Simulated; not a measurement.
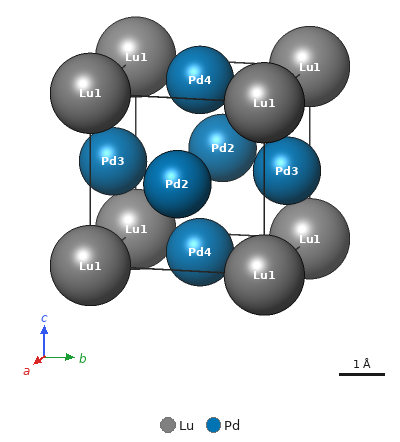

*The input geometry (spheres-only view of the cell of the calculation, seen slightly off an axis; atoms are numbered from 1 in the order of the input). An atom can appear more than once, as a periodic image.*

**Band-structure calculation, with input and output: LuPd3**

System: LuPd3 (P4/mmm, 4 atoms in the cell).
Method: DFT, LDA, all-electron LAPW, scalar-relativistic, no spin polarisation.

The structure derives from an entry of the Crystallography Open Database. It belongs to a series of runs on one base structure; here: zz strain of -2 %. Figures and captions count atoms from 1; the log counts them from 0 in places.

The program's output
```
LAPW: plane waves up to 8.387 Å⁻¹, error target 1.0e-3 eV per atom; small_component_spin mean_spin; Pd in spheres of 1.372 Å, 28 of its electrons in bands, Dirac shells []; Lu in spheres of 1.448 Å, 41 of its electrons in bands, Dirac shells [] (how accurate: hamiltonian.pseudopotentials.lapw.basis_error, Limitations)
Engine: dft, x86_64-unknown-linux-gnu
Pseudopotentials: kind: all_electron
Pseudopotential: Lu, LAPW, valence charge 41, lapw/all_electron/scalar/gaussian/Lu, Koelling and Harmon's equation, gaussian nucleus
Pseudopotential: Pd, LAPW, valence charge 28, lapw/all_electron/scalar/gaussian/Pd, Koelling and Harmon's equation, gaussian nucleus
Functional definition: SPW92
  exchange = slater_x
  correlation = pw_c
Crystal: 4 atoms, lattice volume = 64.094 Å³
Basis set: ecut = 267.9956938212129 eV, 619 PW (Γ), exchange–correlation at level 2
Bands: 75, of which v1, the nominal top of the filled ones, is band 63 counted from 1 (62 counted from 0)
Symmetry: 16 space group operations
Space group: P4/mmm (ITA 123), of the structure as read, at distance tolerance 4.0e-5 Å
k-points: 126 of 1000
Non-local potential: Lu, projectors of the file, none
Non-local potential: Pd, projectors of the file, none
Initial density: superposition of atomic densities (chi_scale 0.1, normalization cell, long waves kept (reshape's long-wave potential 0.00 eV rms))
Initial wavefunctions: plane waves of lowest kinetic energy (no species holds an atomic orbital)
Functional: x = slater, c = lda
iter 1 solved again at ethr=7.48e-3 eV; its pass at ethr=1.00e-1 eV (dr2=9.35e0 eV) is discarded
SCF iter   1: F=—  HF=-807549.860744 eV  |F-HF|=—  |Δ(HF+E_count)|=         —  Δρ=9.09e-2  dr2=9.35e0  ethr=7.48e-3  ⟨swp⟩=2.0  Hψ=55831  notcnv=0
preconditioner: auto → Kerker (q_TF=auto, 3.050 Å⁻¹)  [metal: Δε(μ)=0.008 eV  Ē_g=12.823 eV  σ=0.050 eV  W_gap=0.04  n_scr=26 (ndim 8)  ℏωp=33.8 eV  f_vac=0.005  D(μ)=3.03/eV (n_scr^D=26)]
SCF iter   2: F=—  HF=-807549.349170 eV  |F-HF|=—  |Δ(HF+E_count)|=   5.12e-1  Δρ=4.52e-2  dr2=2.35e0  ethr=7.48e-3  ⟨swp⟩=2.8  Hψ=26324  notcnv=0
iter 3 solved again at ethr=3.50e-5 eV; its pass at ethr=1.88e-3 eV (dr2=4.37e-2 eV) is discarded
SCF iter   3: F=—  HF=-807543.216597 eV  |F-HF|=—  |Δ(HF+E_count)|=    6.13e0  Δρ=8.91e-3  dr2=4.38e-2  ethr=3.50e-5  ⟨swp⟩=2.0  Hψ=47535  notcnv=0
SCF iter   4: F=—  HF=-807543.171657 eV  |F-HF|=—  |Δ(HF+E_count)|=         —  Δρ=7.52e-3  dr2=4.05e-2  ethr=3.50e-5  ⟨swp⟩=2.0  Hψ=27591  notcnv=0
the basis was enlarged: its passes take 488.7 KiB over the memory plan, 1 of 1 planned eigensolver slots
SCF iter   5: F=—  HF=-807543.166847 eV  |F-HF|=—  |Δ(HF+E_count)|=   4.81e-3  Δρ=5.07e-3  dr2=2.88e-2  ethr=3.24e-5  ⟨swp⟩=2.0  Hψ=27560  notcnv=0
SCF iter   6: F=—  HF=-807543.155183 eV  |F-HF|=—  |Δ(HF+E_count)|=   1.17e-2  Δρ=3.34e-3  dr2=1.15e-2  ethr=2.30e-5  ⟨swp⟩=2.0  Hψ=26289  notcnv=0
SCF iter   7: F=—  HF=-807543.157091 eV  |F-HF|=—  |Δ(HF+E_count)|=   1.91e-3  Δρ=2.65e-3  dr2=8.54e-3  ethr=9.19e-6  ⟨swp⟩=2.0  Hψ=26977  notcnv=0
SCF iter   8: F=—  HF=-807543.154187 eV  |F-HF|=—  |Δ(HF+E_count)|=   2.90e-3  Δρ=5.36e-4  dr2=1.28e-4  ethr=6.83e-6  ⟨swp⟩=2.0  Hψ=25491  notcnv=0
SCF iter   9: F=—  HF=-807543.154158 eV  |F-HF|=—  |Δ(HF+E_count)|=   2.89e-5  Δρ=2.80e-4  dr2=4.21e-5  ethr=1.02e-7  ⟨swp⟩=2.0  Hψ=27568  notcnv=0
SCF iter  10: F=—  HF=-807543.154140 eV  |F-HF|=—  |Δ(HF+E_count)|=   1.80e-5  Δρ=1.29e-4  dr2=2.30e-5  ethr=3.37e-8  ⟨swp⟩=2.0  Hψ=27568  notcnv=0
SCF iter  11: F=—  HF=-807543.154136 eV  |F-HF|=—  |Δ(HF+E_count)|=   3.91e-6  Δρ=4.92e-5  dr2=3.94e-6  ethr=1.84e-8  ⟨swp⟩=2.0  Hψ=27568  notcnv=0
SCF iter  12: F=—  HF=-807543.154136 eV  |F-HF|=—  |Δ(HF+E_count)|=   7.71e-7  Δρ=1.67e-5  dr2=1.97e-7  ethr=3.15e-9  ⟨swp⟩=2.0  Hψ=27568  notcnv=0
SCF iter  13: F=—  HF=-807543.154135 eV  |F-HF|=—  |Δ(HF+E_count)|=   1.24e-7  Δρ=1.33e-5  dr2=1.87e-7  ethr=1.58e-10  ⟨swp⟩=2.0  Hψ=27568  notcnv=0
SCF iter  14: F=-807543.154135 eV  HF=-807543.154135 eV  |F-HF|=7.32e-8  |Δ(HF+E_count)|=   1.86e-8  Δρ=6.83e-6  dr2=5.52e-8  ethr=1.50e-10  ⟨swp⟩=2.0  Hψ=27568  notcnv=0
SCF 1 converged in 14 iterations: F = -807543.154135 eV  dr2 = 5.52e-8
```

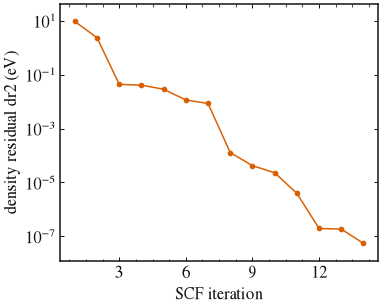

*Convergence of the self-consistent field: density residual dr2 against the SCF iteration.*

The residual falls at every step.

```
NSCF: frozen V_eff on 41 k-points
SCF converged after 14 iterations
Free energy (F): -807543.154135 eV
Harris-Foulkes:  -807543.154135 eV  (|F-HF|=7.32e-8)
Internal energy: -807543.137462 eV  (E = F + TS)
E sigma→0 (E₀):  -807543.145799 eV
Entropy (-TS):   -0.016673 eV (-4.168 meV/atom)
Fermi energy:    21.390718 eV
--- Per-component energies (eV) ---
  E_band       = -12823.266885
  E_kinetic    = 868498.717268
  E_xc         = -19350.201908
  E_electrostatic = -1656691.652822  (all electrons and nuclei)
  E_smearing   = -0.016673  (= −TS)
  E_closure    = 0.000000  (closes the sum)
  E_atoms      = -807519.148097  (free atoms, spherical and without spin; not in F)
  Σ components = -807543.154135   (vs F -807543.154135, Δ=0.00e0)
  Basis errors (estimates in eV, not in F): energy 2.4e-4 per atom: plane waves 2.0e-4 (1.0e-4 summed), levels above the bands 3.5e-119, relativity 5.1e-9, radial functions 3.9e-5, core shells 6.1e-8; eigenvalues (radial functions only) 1.8e-6; not estimated: angular momenta, meshes, grids; target (lapw.basis_error) 1.0e-3; muffin-tin radii Pd 1.372 Å, Lu 1.448 Å
--- Forces (eV/Å), atoms counted from 1 ---
  atom   1  Lu     0.00000000    -0.00000000    -0.00000000
  atom   2  Pd    -0.00000000    -0.00000000     0.00000000
  atom   3  Pd    -0.00000000    -0.00000000     0.00000000
  atom   4  Pd     0.00000000    -0.00000000     0.00000000
  max |Σ_I F_I| component: 4.61e-29 eV/Å
--- Stress (GPa, compression-positive) ---
       -3.912311      -0.000000      -0.000000
       -0.000000      -3.912311      -0.000000
       -0.000000      -0.000000      -2.347579
  P = ⅓ Tr σ = -3.3907 GPa (-33.907 kbar)
--- Band table (eV; the first three rows and the last of 126) ---
  k-point 0: bands = ["-329.6142", "-329.6123", "-329.6123", "-303.0807", "-303.0807", "-303.0728", "-303.0728", "-303.0557", "-303.0471", "-303.0292", "-303.0292", "-303.0261", "-303.0261", "-303.0094", "-303.0094", "-302.9888", "-302.9888", "-302.9694", "-164.1040", "-164.1019", "-164.1007", "-164.1007", "-164.0996", "-62.4311", "-62.4000", "-62.3778", "-33.6994", "-28.3375", "-28.3299", "-28.3299", "-28.2551", "-28.2366", "-28.2366", "-28.0790", "-28.0790", "-28.0668", "-4.4587", "-4.4587", "-4.4573", "14.3654", "16.3827", "16.3914", "16.4825", "16.7936", "16.8076", "16.8076", "17.4665", "17.4665", "17.4672", "17.4801", "17.4801", "17.4809", "17.4848", "19.0046", "19.0046", "19.1556", "20.3462", "20.5024", "21.0135", "21.3899", "21.5052", "21.5052", "24.8712", "24.8712", "25.2482", "25.4869", "25.6120", "28.0528", "28.1904", "28.1904", "32.7195", "32.7195", "32.7974", "32.9931", "34.6913"]
  k-point 1: bands = ["-329.6142", "-329.6123", "-329.6123", "-303.0807", "-303.0807", "-303.0728", "-303.0728", "-303.0557", "-303.0471", "-303.0292", "-303.0292", "-303.0261", "-303.0261", "-303.0094", "-303.0094", "-302.9888", "-302.9888", "-302.9694", "-164.1040", "-164.1019", "-164.1007", "-164.1007", "-164.0996", "-62.4304", "-62.4000", "-62.3784", "-33.6995", "-28.3332", "-28.3274", "-28.3274", "-28.2554", "-28.2366", "-28.2366", "-28.0815", "-28.0815", "-28.0711", "-4.4680", "-4.4599", "-4.4599", "14.5003", "16.4471", "16.4781", "16.5498", "16.8272", "16.8732", "16.8732", "17.4630", "17.4630", "17.4664", "17.4832", "17.4832", "17.4875", "17.4937", "19.0486", "19.0486", "19.0990", "20.3604", "20.4361", "20.9451", "21.2634", "21.2634", "21.3902", "24.2854", "24.8945", "24.8945", "25.4156", "26.1434", "28.0162", "28.2129", "28.2129", "32.2687", "32.9292", "33.0437", "33.0437", "35.0970"]
  k-point 2: bands = ["-329.6142", "-329.6123", "-329.6123", "-303.0807", "-303.0807", "-303.0728", "-303.0728", "-303.0557", "-303.0471", "-303.0292", "-303.0292", "-303.0261", "-303.0261", "-303.0094", "-303.0094", "-302.9888", "-302.9888", "-302.9694", "-164.1040", "-164.1019", "-164.1007", "-164.1007", "-164.0996", "-62.4286", "-62.4000", "-62.3802", "-33.6999", "-28.3214", "-28.3204", "-28.3204", "-28.2561", "-28.2367", "-28.2367", "-28.0884", "-28.0884", "-28.0830", "-4.4957", "-4.4631", "-4.4631", "14.8915", "16.6105", "16.7244", "16.7417", "16.9182", "17.0602", "17.0602", "17.4538", "17.4538", "17.4660", "17.5007", "17.5007", "17.5112", "17.5262", "18.9387", "19.1641", "19.1641", "20.2499", "20.3947", "20.6941", "20.6941", "20.7461", "21.3908", "22.9291", "24.7630", "24.7630", "25.2192", "26.3997", "27.9251", "28.5159", "28.5159", "31.2776", "33.0535", "33.5918", "33.5918", "34.5616"]
  k-point 125: bands = ["-329.6142", "-329.6123", "-329.6123", "-303.0807", "-303.0807", "-303.0728", "-303.0728", "-303.0557", "-303.0471", "-303.0292", "-303.0292", "-303.0261", "-303.0261", "-303.0094", "-303.0094", "-302.9888", "-302.9888", "-302.9694", "-164.1040", "-164.1019", "-164.1007", "-164.1007", "-164.0996", "-62.4115", "-62.4115", "-62.3854", "-33.6961", "-28.3573", "-28.3525", "-28.3525", "-28.3112", "-28.1860", "-28.1595", "-28.1595", "-28.0572", "-28.0319", "-4.5182", "-4.5040", "-4.5040", "16.4642", "16.5275", "16.5317", "16.5317", "17.4552", "17.4692", "17.4727", "17.4727", "17.4812", "17.4834", "17.4834", "18.3867", "18.4781", "18.4781", "19.1455", "19.1455", "19.2319", "19.3381", "19.5200", "21.1044", "21.1044", "21.1707", "22.2058", "23.0230", "23.0230", "23.0568", "24.4262", "24.4262", "24.5629", "27.7555", "27.7911", "30.1614", "32.4502", "32.6718", "32.6718", "36.3984"]
```

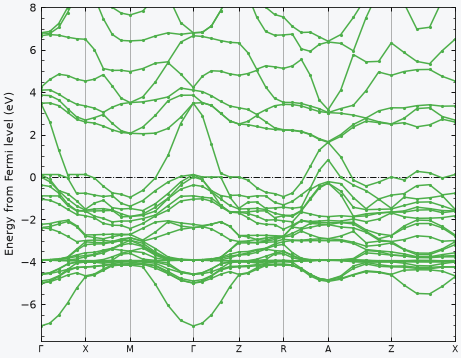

*Band structure along Γ–X–M–Γ–Z–R–A–Z–X, with energies from the Fermi level.*

Bands cross the Fermi level: a metal at this level of theory.

The run was set up as follows.

Input
```yaml
crystal:
  lattice:
    - [4.029, 0.0, 0.0]
    - [0.0, 4.029, 0.0]
    - [0.0, 0.0, 3.94842]
  atoms:
    - { symbol: Lu, position: [0.0, 0.0, 0.0] }
    - { symbol: Pd, position: [0.0, 0.5, 0.5] }
    - { symbol: Pd, position: [0.5, 0.0, 0.5] }
    - { symbol: Pd, position: [0.5, 0.5, 0.0] }
kpoints:
  mp_grid: { grid: [10, 10, 10] }
  band_path:
    path:
      - [0.0, 0.0, 0.0]
      - [0.0, 0.5, 0.0]
      - [0.5, 0.5, 0.0]
      - [0.0, 0.0, 0.0]
      - [0.0, 0.0, 0.5]
      - [0.0, 0.5, 0.5]
      - [0.5, 0.5, 0.5]
      - [0.0, 0.0, 0.5]
      - [0.0, 0.5, 0.0]
    npoints: 5
scf:
  occupations: { method: fermi_dirac, width: 0.05 }
hamiltonian:
  xc: lda
  pseudopotentials: { kind: all_electron, lapw: { basis_error: 0.001 } }
output:
  forces: true
  stress: true
  eigenvalues: true
```

Command:
```bash
dft run input.yaml --threads 1 --pin off --max-ram 4096MiB --backend cpu --events-out ev --progress --plain --runs-dir out
```

Results in brief

- outcome: converged
- space group (tolerance 0.01 Å): P4/mmm (123)
- electrons in bands (core shells apart): 125
- free energy: −807543.1541 eV
- Fermi energy: 21.391 eV
- pressure: −3.39 GPa
- electronic character: metal
- largest force (length of the vector): under 0.001 eV/Å
- hardware: 1 thread of AMD EPYC (Zen 3), 16 GiB of memory available, shared host
- wall time: 7 min
- peak memory: 1.5 GiB
